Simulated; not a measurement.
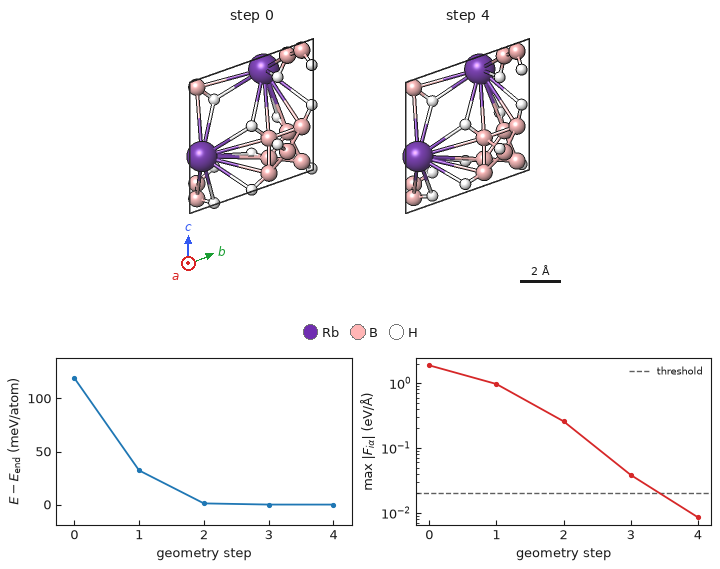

First and last geometry of a relaxation of crystalline RbB₆H₆ (set up in Fm-3), with the history of the run. Style: ball-and-stick. Shown: the cell of the calculation (origin shifted), along the a axis.

Theory: DFT, PBE, plane-wave PAW, default files, scalar-relativistic.

The input:
```yaml
crystal:
  lattice:
    - [0.0, 5.425, 5.425]
    - [5.425, 0.0, 5.425]
    - [5.425, 5.425, 0.0]
  atoms:
    - { symbol: Rb, position: [0.25, 0.25, 0.25] }
    - { symbol: Rb, position: [0.75, 0.75, 0.75] }
    - { symbol: B, position: [0.208, 0.942, 0.058] }
    - { symbol: B, position: [0.942, 0.208, 0.792] }
    - { symbol: B, position: [0.792, 0.058, 0.942] }
    - { symbol: B, position: [0.058, 0.792, 0.208] }
    - { symbol: B, position: [0.058, 0.208, 0.942] }
    - { symbol: B, position: [0.792, 0.942, 0.208] }
    - { symbol: B, position: [0.942, 0.792, 0.058] }
    - { symbol: B, position: [0.208, 0.058, 0.792] }
    - { symbol: B, position: [0.942, 0.058, 0.208] }
    - { symbol: B, position: [0.208, 0.792, 0.942] }
    - { symbol: B, position: [0.058, 0.942, 0.792] }
    - { symbol: B, position: [0.792, 0.208, 0.058] }
    - { symbol: H, position: [0.348, 0.862, 0.138] }
    - { symbol: H, position: [0.862, 0.348, 0.652] }
    - { symbol: H, position: [0.652, 0.138, 0.862] }
    - { symbol: H, position: [0.138, 0.652, 0.348] }
    - { symbol: H, position: [0.138, 0.348, 0.862] }
    - { symbol: H, position: [0.652, 0.862, 0.348] }
    - { symbol: H, position: [0.862, 0.652, 0.138] }
    - { symbol: H, position: [0.348, 0.138, 0.652] }
    - { symbol: H, position: [0.862, 0.138, 0.348] }
    - { symbol: H, position: [0.348, 0.652, 0.862] }
    - { symbol: H, position: [0.138, 0.862, 0.652] }
    - { symbol: H, position: [0.652, 0.348, 0.138] }
kpoints:
  mp_grid: { grid: [5, 5, 5] }
scf:
  occupations: { method: fermi_dirac, width: 0.05 }
hamiltonian:
  xc: pbe
  pseudopotentials: { kind: paw }
output:
  forces: true
  stress: true
  populations: true
  efg:
    quadrupole_moments_barn: { Rb: 0.1335, B: 0.04059, H: 0.00285783 }
    contact_densities: true
relax:
  f_tol: 0.02
  max_steps: 60
```

Run as
```bash
dft run input.yaml --threads 1 --pin off --max-ram 2560MiB --backend cpu --events-out ev --progress --plain --runs-dir out
```

Question: What do the curves and the structures tell?

Answer: It converged. The largest moves, 0.40 Å, are those of 12 atoms (H15, H16, H17, H18 and others). H17 goes along [−1 −3 3]. By element the largest moves are H 0.40 Å, B 0.07 Å. Rb stays in place. The cell stays as it was. Near-neighbour distances that change, for instance: Rb1–H15 3.137 → 2.979 Å, B11–B14 1.627 → 1.771 Å, Rb1–B10 3.546 → 3.509 Å, B10–H22 1.237 → 1.203 Å. The space group stays Fm-3 (No. 202). The energy falls by 119 meV per atom in 4 geometry steps. Largest force component: 1.9 eV/Å at the start, 0.0086 eV/Å at the end. The run took 43 s on 1 thread of Arm Neoverse V2, on a shared host, peak memory 0.6 GiB.
